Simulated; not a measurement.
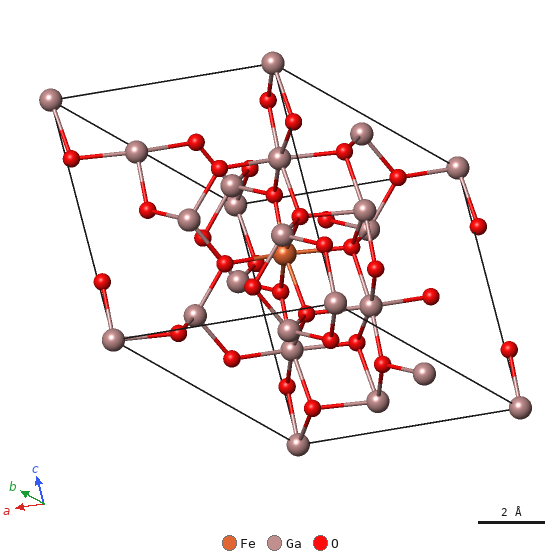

Structure drawing (ball-and-stick), viewed from a general direction. Thin lines show the supercell, with boundary atoms drawn in all their periodic places. The host is Ga₂O₃, in a cell of 40 sites, and the cell is neutral.

Which defect is modelled here, and what are its neighbours?

Iron on a gallium site (a substitutional impurity). It is bonded to six O in a distorted octahedral arrangement at about 1.9 to 2.1 Å.

All computed values are from DFT PBEsol, scalar-relativistic, plane waves, PAW. Settings: a kinetic-energy cutoff of 420 eV, k-points on a 2×2×2 grid, Gaussian smearing of 0.01 eV, collinear spins.

Does a spin moment come with the defect?

Yes, 5.0 μB in the cell.

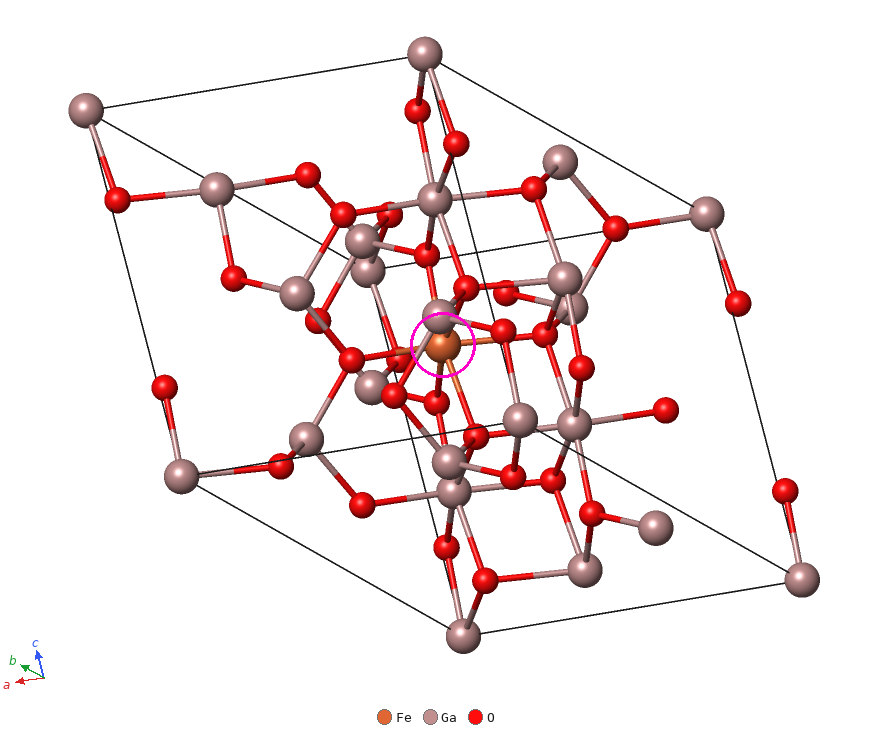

The same cell with a ring at the defect's site.

The atoms were relaxed in the host's cell with the program, DFT PBEsol, scalar-relativistic, plane waves, PAW.

Run time: the PBEsol relaxation behind this (40 atoms in its input) needed 4.2 min on 4 threads of AMD EPYC (Zen 3), with a peak memory of 2.2 GiB. The machine was shared with other jobs. The program was a development build.
